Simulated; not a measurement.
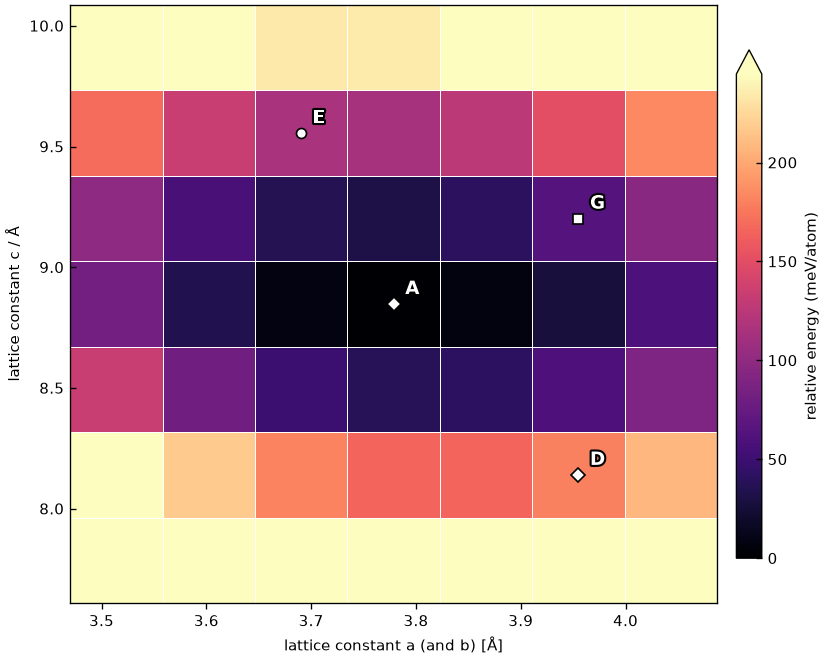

LiMgBN₂ (I-4m2, No. 119; 5 atoms in the cell). The energy is mapped over the lattice constants a and c of the conventional cell. The first coordinate is: lattice constant a (and b); the second: lattice constant c. Nothing is relaxed (fractional coordinates fixed). The grid has 7 × 7 points. Energies are in meV/atom, from the lowest grid point. Method: DFT PBEsol, scalar-relativistic, plane waves, PAW. Settings: cutoff 520 eV, k-mesh 8×8×8, gaussian smearing 0.05 eV, no spin polarisation.

In the figure: one coloured cell a grid point, one colour for all values above the top of the scale, lettered points.

Q: Is G the lowest point of the computed grid?

A: No. G lies 63 meV/atom above the lowest grid point, which is at lattice constant a (and b) = 3.779 Å, lattice constant c = 8.848 Å.

Q: What kind of point is each of A, D, E, G: minimum, saddle, maximum or slope?

A: A: minimum; D: on a slope; E: on a slope; G: on a slope. (In these two coordinates alone; a stationary point may lie a little off the grid point.)

Q: Rank the lettered points by energy, lowest first.

A: A (0 meV/atom), G (63 meV/atom), E (115 meV/atom), D (181 meV/atom).

The run behind this (5 atoms in its input) took 14 min of wall time on one thread of Arm Neoverse N1. The command was `dft run input.yaml --threads 1 --pin off --max-ram 2048MiB --backend cpu --events-out ev --progress --plain --runs-dir out`. The host was shared with other jobs. The program was a development build.
